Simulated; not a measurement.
## Single-point calculation, with input and output: TiIn31Se32 (part 1 of 3)

- system: TiIn31Se32 (defect cell, 64 atoms in the cell)
- method: DFT PBE, scalar-relativistic, plane waves, PAW, spin-polarised

The structure derives from an entry of the Crystallography Open Database.

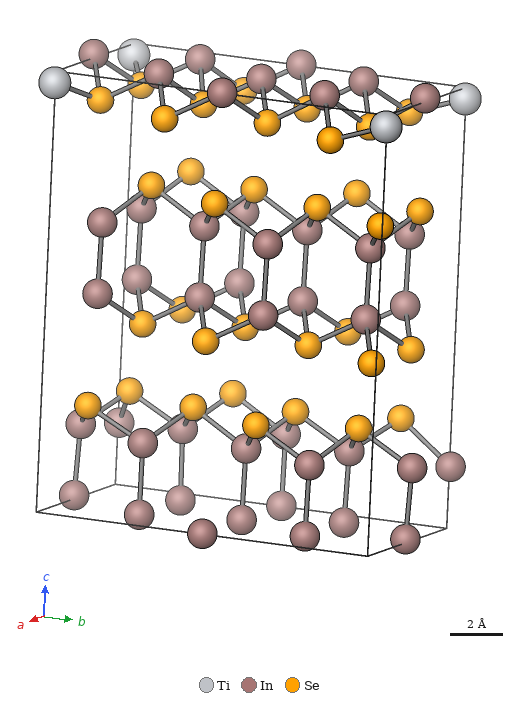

The structure as given in the input (ball-and-stick view of the cell of the calculation, seen slightly off an axis). An atom can appear more than once, as a periodic image.

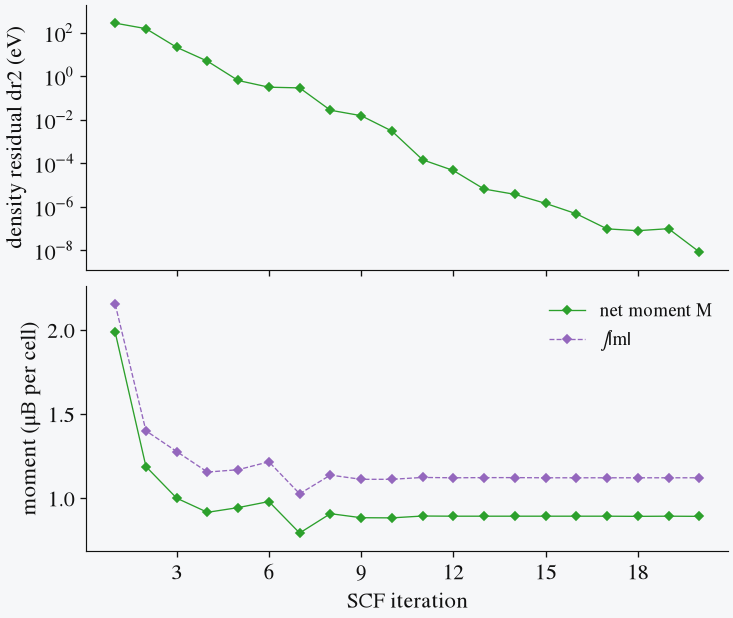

Convergence of the self-consistent field: density residual dr2 and magnetic moment against the SCF iteration. The residual falls almost steadily, with no more than small rises. The net moment goes from 2.0 to 0.9 μB per cell.

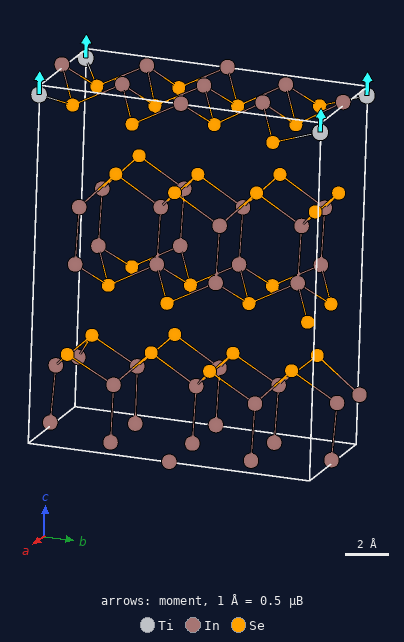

Magnetic moments of the sites as teal arrows (ball-and-stick view of the cell of the calculation, seen slightly off an axis); small moments hardly show. The run is collinear, so the axis drawn is arbitrary. Site moments: Ti1 (0.60 μB). They are counted near the atoms and needn't add up to the moment of the cell. Atoms are counted from 1 in the order of the input.

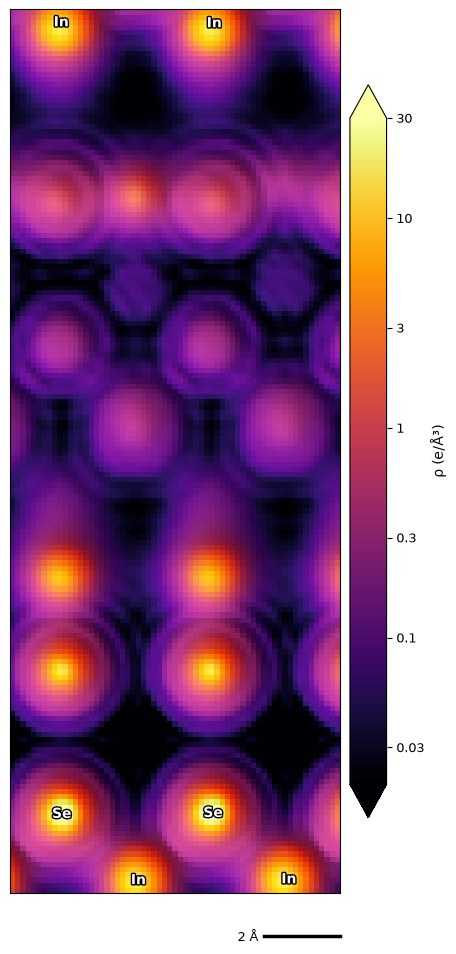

Valence pseudo-density on the (011) plane of the calculation cell. Atoms in the plane: In and Se. In–Se (2.65 Å): ρ is about 0.42 e/Å³ halfway, with its minimum of 0.38 e/Å³ about 1.2 Å from In. In–Se (2.65 Å): the density is about 0.42 e/Å³ at the midpoint, with its minimum of 0.38 e/Å³ about 1.2 Å from In. The density dies away to nearly zero in the voids. In a PAW calculation such maps are meaningful between the atoms, not at the nuclei.

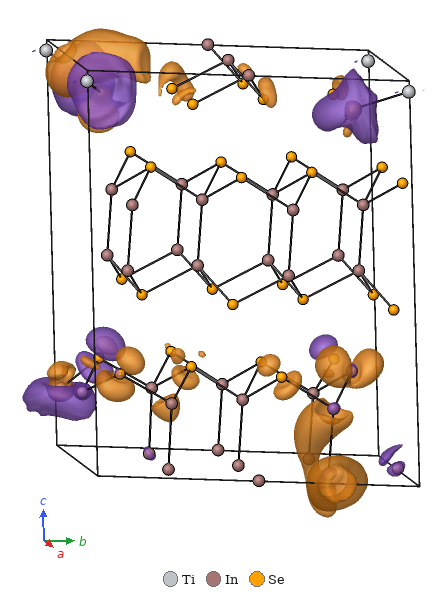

Isosurfaces of the spin density (up minus down) at +0.0006 (orange) and −0.0006 e/Å³ (purple), seen slightly off an axis. Sticks mark near contacts. The outline is the calculation cell. The largest spin moments sit on Ti: +0.6 μB in one cell of 64 atoms: a single local moment. The cell of the calculation (64 atoms) carries 0.9 μB net.

The input and output of the run follow.

### The input
```yaml
crystal:
  lattice:
    - [-4.0, -6.928203, 0.0]
    - [12.0, -6.928203, 0.0]
    - [0.0, 2.309401, 16.88]
  atoms:
    - { symbol: Ti, position: [-0.0004793161, -0.0021887225, -0.0265731733], spin: 0.6 }
    - { symbol: In, position: [0.5057741237, -0.0042308885, 0.0071191416] }
    - { symbol: In, position: [0.2487671995, 0.255508621, 0.0048753631] }
    - { symbol: In, position: [0.3746989292, 0.1248680481, 0.5002604592] }
    - { symbol: In, position: [0.752742672, 0.2514345317, 0.0038597111] }
    - { symbol: In, position: [0.8741897858, 0.1250342176, 0.4999392197] }
    - { symbol: In, position: [0.5006100735, 0.5005240046, 0.0008648479] }
    - { symbol: In, position: [0.6247058105, 0.3739541386, 0.5004849136] }
    - { symbol: In, position: [-0.0003520007, 0.501137621, 0.0011679129] }
    - { symbol: In, position: [0.1248662268, 0.3744366295, 0.5010177431] }
    - { symbol: In, position: [0.7448817851, 0.7496012625, 0.0042254202] }
    - { symbol: In, position: [0.8753189392, 0.6248863514, 0.5006737324] }
    - { symbol: In, position: [0.254656816, 0.7505570359, 0.0044390037] }
    - { symbol: In, position: [0.374005635, 0.6249466201, 0.5009000741] }
    - { symbol: In, position: [0.12490114, 0.8746498715, 0.5003252951] }
    - { symbol: In, position: [0.6240219605, 0.8748919284, 0.5007256851] }
    - { symbol: In, position: [0.0384248321, 0.0123009089, 0.1434583891] }
    - { symbol: In, position: [0.5443103921, 0.0152107806, 0.1727224901] }
    - { symbol: In, position: [0.2929535115, 0.2632059419, 0.1703293594] }
    - { symbol: In, position: [0.4167337364, 0.1387560292, 0.6660843347] }
    - { symbol: In, position: [0.7921034985, 0.2617674759, 0.169661684] }
    - { symbol: In, position: [0.9163086543, 0.1395427203, 0.6656542634] }
    - { symbol: In, position: [0.5419188023, 0.5139446979, 0.1668444827] }
    - { symbol: In, position: [0.6665048939, 0.3882463067, 0.6662426475] }
    - { symbol: In, position: [0.0410613633, 0.5140327495, 0.1669294874] }
    - { symbol: In, position: [0.1667044584, 0.3885592595, 0.6666328832] }
    - { symbol: In, position: [0.7919118096, 0.7646032285, 0.169902919] }
    - { symbol: In, position: [0.9167233417, 0.6389663453, 0.6663064393] }
    - { symbol: In, position: [0.2896485353, 0.7652909832, 0.1700874958] }
    - { symbol: In, position: [0.4160341026, 0.6389290329, 0.666641116] }
    - { symbol: In, position: [0.1677082314, 0.888488797, 0.6660075213] }
    - { symbol: In, position: [0.6652911011, 0.888701106, 0.6663424948] }
    - { symbol: Se, position: [0.2349632888, 0.0783482208, 0.9275049012], spin: 0.2 }
    - { symbol: Se, position: [0.7334065338, 0.0750749168, 0.925342397], spin: 0.2 }
    - { symbol: Se, position: [0.4813487988, 0.3258058705, 0.9244339168] }
    - { symbol: Se, position: [0.60461673, 0.2013631949, 0.422059083] }
    - { symbol: Se, position: [0.9797720817, 0.3274310221, 0.9235767203] }
    - { symbol: Se, position: [0.1052919147, 0.2019301256, 0.422855416] }
    - { symbol: Se, position: [0.730735194, 0.5783000017, 0.9234009647] }
    - { symbol: Se, position: [0.8555887098, 0.4516434188, 0.4236619425] }
    - { symbol: Se, position: [0.2305929977, 0.578551827, 0.9239979287] }
    - { symbol: Se, position: [0.3552725293, 0.451750321, 0.4237226628] }
    - { symbol: Se, position: [0.9789561115, 0.827603402, 0.9251389413], spin: 0.2 }
    - { symbol: Se, position: [0.105158137, 0.7017884284, 0.4226431337] }
    - { symbol: Se, position: [0.4792708171, 0.8267683531, 0.9233498626] }
    - { symbol: Se, position: [0.6052078702, 0.7015898921, 0.4236597222] }
    - { symbol: Se, position: [0.3550856329, 0.9518342773, 0.4228679581] }
    - { symbol: Se, position: [0.8549853473, 0.9516064225, 0.4233583342] }
    - { symbol: Se, position: [0.2992967218, 0.1001207438, 0.2404626102] }
    - { symbol: Se, position: [0.8235030875, 0.0994101189, 0.2406120699] }
    - { symbol: Se, position: [0.5621372715, 0.3542883508, 0.2453831509] }
    - { symbol: Se, position: [0.6859661797, 0.2283329571, 0.7439665877] }
    - { symbol: Se, position: [0.0603133028, 0.3547509254, 0.2449676001] }
    - { symbol: Se, position: [0.1860792267, 0.2281936942, 0.7438489311] }
    - { symbol: Se, position: [0.8109486319, 0.6031989701, 0.245098341] }
    - { symbol: Se, position: [0.935553132, 0.4786702298, 0.7435634701] }
    - { symbol: Se, position: [0.3107233428, 0.6032812694, 0.2444557871] }
    - { symbol: Se, position: [0.4361188919, 0.4785625, 0.7437496305] }
    - { symbol: Se, position: [0.0580413412, 0.8614226772, 0.2393384992] }
    - { symbol: Se, position: [0.185575124, 0.7289986156, 0.7441744639] }
    - { symbol: Se, position: [0.5603539616, 0.8530456457, 0.2473294191] }
    - { symbol: Se, position: [0.685842741, 0.7287878181, 0.7438132836] }
    - { symbol: Se, position: [0.4356649643, 0.9790996019, 0.7441439777] }
    - { symbol: Se, position: [0.9359785871, 0.9788965838, 0.7426407312] }
magnetization:
  spin_polarized: true
basis:
  ecutwfc: 420
  fft_grid_basis: typed
kpoints:
  mp_grid: { grid: [2, 1, 1] }
hamiltonian:
  xc: pbe
  pseudopotentials: { kind: paw }
scf:
  occupations: { method: gaussian, width: 0.05 }
output:
  forces: true
  stress: false
  eigenvalues: true
  bader: true
  write_density: true
  volumetric_format: npy
  populations: true
```

Launch command:
```bash
dft run input.yaml --threads 8 --pin off --max-ram 16384MiB --backend cpu --events-out ev --progress --plain --runs-dir out
```

### What the program printed
```
Engine: dft, aarch64-unknown-linux-gnu
Pseudopotentials: kind: paw
Pseudopotential: Ti, paw, valence charge 12, recommended cutoff 420 eV (normal), Ti.paw
Pseudopotential: In, paw, valence charge 13, recommended cutoff 420 eV (normal), In.paw
Pseudopotential: Se, paw, valence charge 16, recommended cutoff 420 eV (normal), Se.paw
Functional definition: PBE
  parameter kappa = 0.804
  parameter beta = 0.06672455060314922
  exchange = pbe_x(kappa = kappa, mu = beta*pi^2/3)
  correlation = pbe_c(beta = beta)
Crystal: 64 atoms, lattice volume = 1871.169 Å³
Basis set: ecut = 420 eV, 36627 PW (Γ), exchange–correlation on 108×192×240 points (8 copies of the dense FFT grid, shifted against one another)
Bands: 557, of which v1, the nominal top of the filled ones, is band 464 counted from 1 (463 counted from 0)
Symmetry: 1 space group operations
Space group: P1 (ITA 1), of the structure as read, at distance tolerance 1.2e-4 Å
Magnetic group: BNS 1.1 (UNI 1), of the structure as read, at distance tolerance 1.2e-4 Å
k-points: 2
Non-local potential: Ti, projectors of the file, l = 0: 3, l = 1: 2, l = 2: 3, l = 3: 1
Non-local potential: In, projectors of the file, l = 0: 2, l = 1: 2, l = 2: 2, l = 3: 2
Non-local potential: Se, projectors of the file, l = 0: 2, l = 1: 2, l = 2: 3, l = 3: 1
PAW form: soft (Blöchl's): semilocal exchange-correlation on the pseudo side does not see the compensation charge
PAW one-centre angular grid: Ti, 590 points (default); XC on 64 Gauss nodes
PAW one-centre angular grid: In, 590 points (default); XC on 64 Gauss nodes
PAW one-centre angular grid: Se, 590 points (default); XC on 64 Gauss nodes
Initial density: superposition of atomic densities (chi_scale 0.1, normalization cell, long waves kept (reshape's long-wave potential 0.61 eV rms))
Starting moments: Σ|m| = 1.2 μB on 4 of 64 sites
Initial wavefunctions: pseudopotential atomic-orbital guess
Functional: x = pbe(κ = 0.804, μ = 0.2195149727645171), c = pbe(β = 0.06672455060314922)
```

Cost: the run behind this (64 atoms in its input) took 8 min of wall time on 8 threads of Arm Neoverse N1, with a peak memory of 9.7 GiB. The host was shared with other jobs. The program was a development build.
